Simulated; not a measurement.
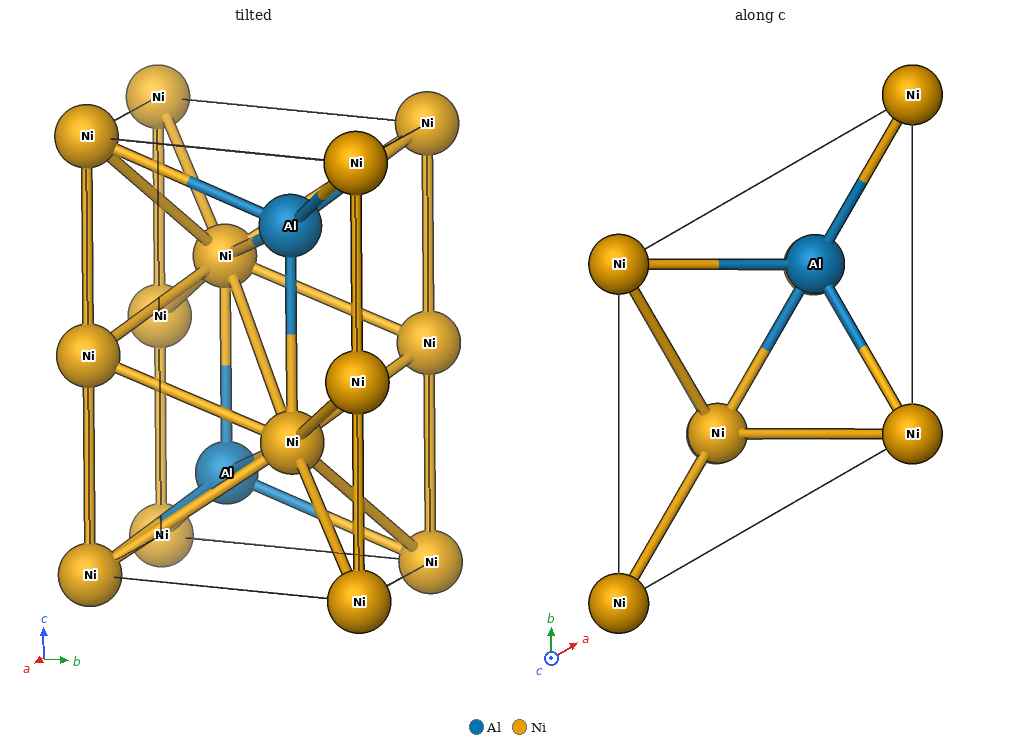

A ball-and-stick rendering, viewed slightly off an axis and along the c axis. Thin lines show the conventional unit cell, with boundary atoms drawn in all their periodic places. Cell: a = 3.975 Å, b = 3.975 Å, c = 4.910 Å, α = 88.85°, β = 87.71°, γ = 60.00°.

- It has the composition AlNi2.
- The symmetry is that of P-1 (No. 2), on a primitive triclinic lattice.
- The cell comprises 2 formula units: 2 Al, 4 Ni.
- Counting atoms within bonding range gives coordination numbers of Al 8 and Ni 8 to 14 (mean 12.5).

The starting point was a structure listed in the Materials Project. Later steps of the study changed the cell or its atoms. The atoms were relaxed in a fixed cell with DFT PBEsol, scalar-relativistic, plane waves, PAW.

The PBEsol relaxation behind this (6 atoms in its input) took 4.1 min on one thread of Arm Neoverse V2, with a peak memory of 1.3 GiB. The host was shared with other jobs. The program was a development build.
